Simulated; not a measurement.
**CuO₂: one change and its effect**

System: CuO₂ (Cmcm, 6 atoms in the cell).
Method of the first run: DFT PBEsol, scalar-relativistic, plane waves, PAW, spin-polarised.

The structure derives from a Materials Project entry. Text and figures count atoms from 1; the logs count them from 0 in places.

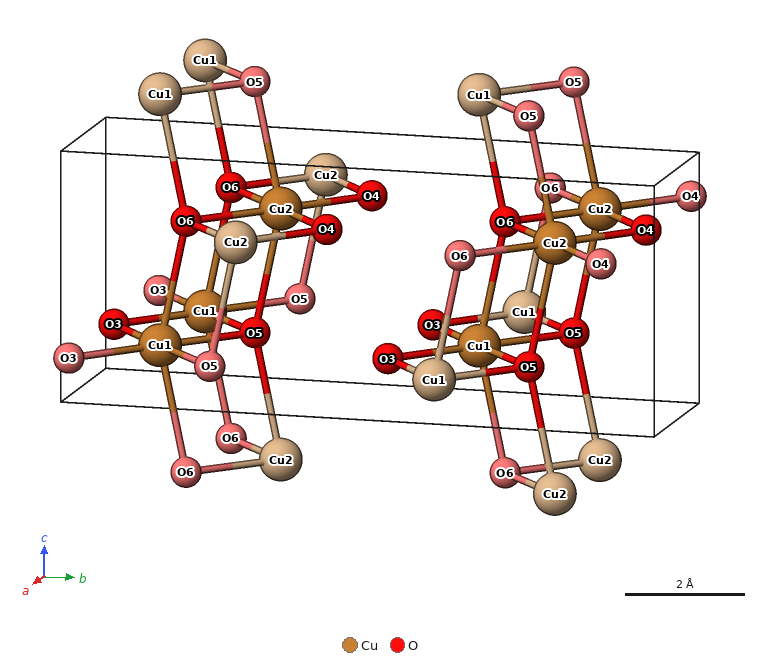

**Figure 1.** The structure (ball-and-stick view of the cell 2 times as large as that of the calculation, set on its symmetry axes, seen slightly off an axis; neighbours outside the cell are drawn fainter; atoms are numbered from 1 in the order of the input). An atom can appear more than once, as a periodic image. Near neighbours in the periodic cell (some may lie outside the picture): Cu has 6 O at 1.86 to 2.22 Å; O has 2 Cu at 1.86 Å; O has 4 Cu at 1.90 to 2.22 Å.

**Input, the first run**
```yaml
crystal:
  lattice:
    - [1.412615, -5.210747, 0.0]
    - [1.412615, 5.210747, 0.0]
    - [0.0, 0.0, 4.343424]
  atoms:
    - { symbol: Cu, position: [0.832747, 0.167253, 0.25] }
    - { symbol: Cu, position: [0.167253, 0.832747, 0.75] }
    - { symbol: O, position: [0.448514, 0.551486, 0.25], spin: 0.38 }
    - { symbol: O, position: [0.551486, 0.448514, 0.75], spin: 0.38 }
    - { symbol: O, position: [0.21103, 0.78897, 0.25] }
    - { symbol: O, position: [0.78897, 0.21103, 0.75] }
basis:
  ecutwfc: 420
kpoints:
  mp_grid: { grid: [1, 1, 1] }
hamiltonian:
  xc: pbesol
scf:
  occupations: { method: gaussian, width: 0.1 }
output:
  forces: true
  stress: true
  eigenvalues: true
  populations: true
magnetization:
  spin_polarized: true
```

Command:
```bash
dft run input.yaml --threads 1 --pin off --max-ram 2560MiB --backend cpu --events-out ev --progress --plain --runs-dir out
```

Hardware: 1 thread of Intel Xeon @ 2.50GHz (Skylake/Cascade Lake), 192 GiB of memory available, shared host.

**Output, shortened to warnings, some set-up lines, iterations and results (the first run)**
```
Basis set: ecut = 420 eV, 1259 PW (Γ), exchange–correlation on 80×80×60 points (8 copies of the dense FFT grid, shifted against one another)
Symmetry: 8 space group operations
k-points: 1
Initial density: superposition of atomic densities (chi_scale 0.1, normalization cell, long waves kept (reshape's long-wave potential 0.24 eV rms))
[...]
SCF iter   1: F=—  HF=-15408.082438 eV  |F-HF|=—  |Δ(HF+E_count)|=         —  Δρ=8.66e-2 (↑8.66e-2 ↓7.35e-2)  dr2=2.02e1  dr2_m=1.29e-1  M=0.055 μB ∫|m|=0.395 μB  β_m=0.30  …
SCF iter   2: F=—  HF=-15417.189786 eV  |F-HF|=—  |Δ(HF+E_count)|=    9.11e0  Δρ=1.69e-1 (↑1.49e-1 ↓1.69e-1)  dr2=9.12e1  dr2_m=1.30e-1  M=-0.001 μB ∫|m|=0.125 μB  β_m=0.30  …
SCF iter   3: F=—  HF=-15406.795320 eV  |F-HF|=—  |Δ(HF+E_count)|=    1.04e1  Δρ=6.60e-2 (↑5.87e-2 ↓6.60e-2)  dr2=5.65e0  dr2_m=4.29e-2  M=0.607 μB ∫|m|=0.657 μB  β_m=1.00  …
SCF iter   4: F=—  HF=-15406.409405 eV  |F-HF|=—  |Δ(HF+E_count)|=   3.86e-1  Δρ=3.65e-2 (↑3.25e-2 ↓3.65e-2)  dr2=5.27e-1  dr2_m=3.91e-1  M=1.639 μB ∫|m|=1.668 μB  β_m=1.00  …
SCF iter   5: F=—  HF=-15406.582367 eV  |F-HF|=—  |Δ(HF+E_count)|=   1.73e-1  Δρ=2.16e-2 (↑1.68e-2 ↓2.16e-2)  dr2=3.09e-1  dr2_m=8.86e-2  M=1.999 μB ∫|m|=2.077 μB  β_m=1.00  …
[... 12 lines ...]
SCF iter  18: F=—  HF=-15406.769052 eV  |F-HF|=—  |Δ(HF+E_count)|=   9.23e-6  Δρ=3.27e-5 (↑2.22e-5 ↓3.27e-5)  dr2=4.07e-7  dr2_m=3.47e-7  M=2.000 μB ∫|m|=2.255 μB  β_m=0.81  …
SCF iter  19: F=—  HF=-15406.769052 eV  |F-HF|=—  |Δ(HF+E_count)|=   5.33e-8  Δρ=1.54e-5 (↑5.20e-6 ↓1.54e-5)  dr2=1.20e-7  dr2_m=3.91e-8  M=2.000 μB ∫|m|=2.255 μB  β_m=0.82  …
SCF iter  20: F=—  HF=-15406.769052 eV  |F-HF|=—  |Δ(HF+E_count)|=   9.80e-9  Δρ=5.16e-6 (↑2.73e-6 ↓5.16e-6)  dr2=1.58e-8  dr2_m=5.51e-9  M=2.000 μB ∫|m|=2.255 μB  β_m=0.79  …
SCF iter  21: F=-15406.769052 eV  HF=-15406.769052 eV  |F-HF|=1.53e-9  |Δ(HF+E_count)|=  9.24e-10  Δρ=1.57e-6 (↑1.57e-6 ↓8.79e-7)  dr2=1.59e-9  dr2_m=3.29e-10  M=2.000 μB …
SCF 1 converged in 21 iterations: F = -15406.769052 eV  dr2 = 1.59e-9
SCF converged after 21 iterations
Magnetization: 2.0000 μB (32.0000 up, 30.0000 down)
Absolute magnetization: 2.2837 μB (∫|ρ↑−ρ↓|, with the PAW one-centre terms)
Spin contamination: 0.0408 ħ² per cell (⟨S²⟩ above its minimum at these occupations)
Per-site moments (μB) at R_I (Å): [(0.08569701381641648, 0.7663001259711121), (0.0856970138164164, 0.7663001259711121), (0.7027839971775862, 0.7663001259711121), (0.702783997177586, 0.7663001259711121), (0.12294606787492417, 0.7831532600912476), (0.12294606787492417, 0.7831532600912476)]
Free energy (F): -15406.769052 eV
Harris-Foulkes:  -15406.769052 eV  (|F-HF|=1.53e-9)
Internal energy: -15406.767376 eV  (E = F + TS)
E sigma→0 (E₀):  -15406.768214 eV
Entropy (-TS):   -0.001676 eV (-0.279 meV/atom)
Fermi energy:    7.317015 eV
--- Per-component energies (eV) ---
  E_band       = -1086.388319
  E_kinetic    = 1281.347788
  E_local      = -12265.206499  (includes V_loc(G=0)·N_el)
  E_nonlocal   = 963.700542
  E_hartree    = 5266.375435
  E_xc         = -461.115161
  E_vxc        = -593.598504  (∫ρ·V_xc dr)
  E_paw        = -3842.480663  (= ΣΔE_a)
  E_vpaw       = -1005.389768  (= ΣTr[D̂ρ^β])
  E_aug_tail   = 0.009848  (compensation charges beyond the density's cutoff)
  E_ewald      = -6349.952223
  E_core_change = 0.553556  (= ΣΔE_core)
  E_smearing   = -0.001676  (= −TS)
  E_closure    = -0.000000  (closes the sum)
  Σ components = -15406.769052   (vs F -15406.769052, Δ=0.00e0)
--- Forces (eV/Å), atoms counted from 1 ---
  atom   1  Cu     0.00000000     0.57531417     0.00000000
  atom   2  Cu     0.00000000    -0.57531417    -0.00000000
  atom   3  O      0.00000000     1.05409834     0.00000000
  atom   4  O      0.00000000    -1.05409834    -0.00000000
  atom   5  O     -0.00000000     0.41139289     0.00000000
  atom   6  O      0.00000000    -0.41139289    -0.00000000
  max |Σ_I F_I| component: 5.55e-17 eV/Å
--- Stress (GPa, compression-positive) ---
      -14.160506      -0.000000       0.000000
       -0.000000      -1.976245       0.000000
        0.000000       0.000000      10.299129
  P = ⅓ Tr σ = -1.9459 GPa (-19.459 kbar)
--- Löwdin populations: 6 sites ---
  site symbol       q [e]    m [muB]
     0     Cu     17.8413     0.0533
     1     Cu     17.8413     0.0533
     2      O      6.3403     0.8300
     3      O      6.3403     0.8300
     4      O      6.6554     0.1222
     5      O      6.6554     0.1222
  spilling = 0.005257 (of n_electrons = 62.000000)
```

The input of the second run differs as follows (lines with − go, lines with + come):
```diff
-  mp_grid: { grid: [1, 1, 1] }
+  mp_grid: { grid: [12, 12, 8] }
```

How does the second run compare with the first run?

The free energy of the second run is 717.3 meV per atom lower, which measures how much it depends on this numerical setting. The gap of 0.38 eV on the mesh closes. Between meshes this is a matter of sampling: the true gap is no larger than the smaller value. The net moment of the cell goes from 2.00 to 0.86 μB. The pressure goes from −1.95 to −8.26 GPa. The largest force goes from 1.054 to 0.535 eV/Å. The SCF takes 20 iterations against 21. The irreducible k-points go from 1 to 215. On the same kind of shared host the second run took about 43 times as long.

**Output, shortened to warnings, some set-up lines, iterations and results (the second run)**
```
Basis set: ecut = 420 eV, 1259 PW (Γ), exchange–correlation on 80×80×60 points (8 copies of the dense FFT grid, shifted against one another)
Symmetry: 8 space group operations
k-points: 215 of 1152
Initial density: superposition of atomic densities (chi_scale 0.1, normalization cell, long waves kept (reshape's long-wave potential 0.24 eV rms))
[...]
SCF iter   1: F=—  HF=-15411.744015 eV  |F-HF|=—  |Δ(HF+E_count)|=         —  Δρ=7.38e-2 (↑7.38e-2 ↓6.30e-2)  dr2=1.77e1  dr2_m=3.99e-2  M=0.388 μB ∫|m|=0.490 μB  β_m=0.30  …
SCF iter   2: F=—  HF=-15411.226949 eV  |F-HF|=—  |Δ(HF+E_count)|=   5.17e-1  Δρ=6.80e-2 (↑6.20e-2 ↓6.80e-2)  dr2=7.19e0  dr2_m=4.29e-2  M=0.487 μB ∫|m|=0.584 μB  β_m=0.30  …
SCF iter   3: F=—  HF=-15410.843883 eV  |F-HF|=—  |Δ(HF+E_count)|=   3.83e-1  Δρ=2.05e-2 (↑2.05e-2 ↓1.98e-2)  dr2=5.39e-1  dr2_m=1.40e-2  M=0.448 μB ∫|m|=0.542 μB  β_m=0.12  …
SCF iter   4: F=—  HF=-15410.975791 eV  |F-HF|=—  |Δ(HF+E_count)|=   1.32e-1  Δρ=1.79e-2 (↑1.75e-2 ↓1.79e-2)  dr2=3.32e-1  dr2_m=9.30e-3  M=0.497 μB ∫|m|=0.578 μB  β_m=0.16  …
SCF iter   5: F=—  HF=-15411.091599 eV  |F-HF|=—  |Δ(HF+E_count)|=   1.16e-1  Δρ=7.00e-3 (↑6.82e-3 ↓7.00e-3)  dr2=1.34e-1  dr2_m=2.71e-3  M=0.523 μB ∫|m|=0.587 μB  β_m=0.35  …
[... 11 lines ...]
SCF iter  17: F=—  HF=-15411.072927 eV  |F-HF|=—  |Δ(HF+E_count)|=   6.61e-7  Δρ=4.70e-5 (↑4.08e-5 ↓4.70e-5)  dr2=3.00e-6  dr2_m=2.86e-7  M=0.859 μB ∫|m|=0.963 μB  β_m=0.99  …
SCF iter  18: F=—  HF=-15411.072927 eV  |F-HF|=—  |Δ(HF+E_count)|=   1.07e-7  Δρ=1.03e-5 (↑1.03e-5 ↓8.37e-6)  dr2=2.56e-7  dr2_m=2.78e-9  M=0.857 μB ∫|m|=0.961 μB  β_m=0.91  …
SCF iter  19: F=—  HF=-15411.072927 eV  |F-HF|=—  |Δ(HF+E_count)|=   2.21e-8  Δρ=8.55e-6 (↑8.55e-6 ↓8.54e-6)  dr2=1.50e-7  dr2_m=7.71e-10  M=0.856 μB ∫|m|=0.961 μB  β_m=0.91  …
SCF iter  20: F=-15411.072927 eV  HF=-15411.072927 eV  |F-HF|=3.64e-8  |Δ(HF+E_count)|=   7.21e-9  Δρ=4.57e-6 (↑4.57e-6 ↓4.50e-6)  dr2=4.22e-8  dr2_m=8.64e-11  M=0.856 μB …
SCF 1 converged in 20 iterations: F = -15411.072927 eV  dr2 = 4.22e-8
SCF converged after 20 iterations
Magnetization: 0.8564 μB (31.4282 up, 30.5718 down)
Absolute magnetization: 0.9826 μB (∫|ρ↑−ρ↓|, with the PAW one-centre terms)
Spin contamination: 0.0675 ħ² per cell (⟨S²⟩ above its minimum at these occupations)
Per-site moments (μB) at R_I (Å): [(0.04073869932052642, 0.7663001259711121), (0.04073869932052643, 0.7663001259711121), (0.34611102124519155, 0.7663001259711121), (0.34611102124519144, 0.7663001259711121), (0.004267998430005549, 0.7831532600912476), (0.004267998430005689, 0.7831532600912476)]
Free energy (F): -15411.072927 eV
Harris-Foulkes:  -15411.072927 eV  (|F-HF|=3.64e-8)
Internal energy: -15411.055144 eV  (E = F + TS)
E sigma→0 (E₀):  -15411.064036 eV
Entropy (-TS):   -0.017783 eV (-2.964 meV/atom)
Fermi energy:    7.314227 eV
--- Per-component energies (eV) ---
  E_band       = -1115.324058
  E_kinetic    = 1272.923323
  E_local      = -12225.688640  (includes V_loc(G=0)·N_el)
  E_nonlocal   = 950.745417
  E_hartree    = 5234.144663
  E_xc         = -463.649575
  E_vxc        = -596.933810  (∫ρ·V_xc dr)
  E_paw        = -3830.141114  (= ΣΔE_a)
  E_vpaw       = -984.690944  (= ΣTr[D̂ρ^β])
  E_aug_tail   = 0.009448  (compensation charges beyond the density's cutoff)
  E_ewald      = -6349.952223
  E_core_change = 0.553556  (= ΣΔE_core)
  E_smearing   = -0.017783  (= −TS)
  E_closure    = 0.000000  (closes the sum)
  Σ components = -15411.072927   (vs F -15411.072927, Δ=0.00e0)
--- Forces (eV/Å), atoms counted from 1 ---
  atom   1  Cu     0.00000000     0.04732140     0.00000000
  atom   2  Cu     0.00000000    -0.04732140    -0.00000000
  atom   3  O      0.00000000     0.50562195     0.00000000
  atom   4  O      0.00000000    -0.50562195    -0.00000000
  atom   5  O      0.00000000    -0.53455753    -0.00000000
  atom   6  O      0.00000000     0.53455753     0.00000000
  max |Σ_I F_I| component: 0.00e0 eV/Å
--- Stress (GPa, compression-positive) ---
      -10.522312       0.000000      -0.000000
        0.000000      -8.031661      -0.000000
       -0.000000      -0.000000      -6.239979
  P = ⅓ Tr σ = -8.2647 GPa (-82.647 kbar)
--- Löwdin populations: 6 sites ---
  site symbol       q [e]    m [muB]
     0     Cu     17.6348     0.0234
     1     Cu     17.6348     0.0234
     2      O      6.5043     0.4068
     3      O      6.5043     0.4068
     4      O      6.6937     0.0000
     5      O      6.6937     0.0000
  spilling = 0.005393 (of n_electrons = 62.000000)
```

**The two runs side by side**

| quantity | the first run | the second run |
| --- | --- | --- |
| outcome | converged | converged |
| free energy per atom (eV) | −2567.7948 | −2568.5122 |
| energy per atom, smearing taken to zero (eV) | −2567.7947 | −2568.5107 |
| gap on the mesh (eV) | 0.38 | 0.00 |
| net moment of the cell (μB) | 2.00 | 0.86 |
| absolute moment of the cell (μB) | 2.28 | 0.98 |
| pressure (GPa) | −1.95 | −8.26 |
| largest force (eV/Å) | 1.054 | 0.535 |
| SCF iterations | 21 | 20 |
| irreducible k-points | 1 | 215 |
| plane waves at Γ | 1259 | 1259 |
| wall time (shared host) | 2.8 s | 2 min |

For the first run: Warnings: no lower state was ruled out. The mesh needn't hold the band edges, so the true gap of this method can differ. Semilocal DFT without U tends to delocalise the d electrons of such compounds and to underestimate the gap. The k-point mesh may be coarse for a cell of this size, so the results may not be converged. For the second run: The cell is under a tension of 8.3 GPa at this level, so it is not at its volume of zero pressure.
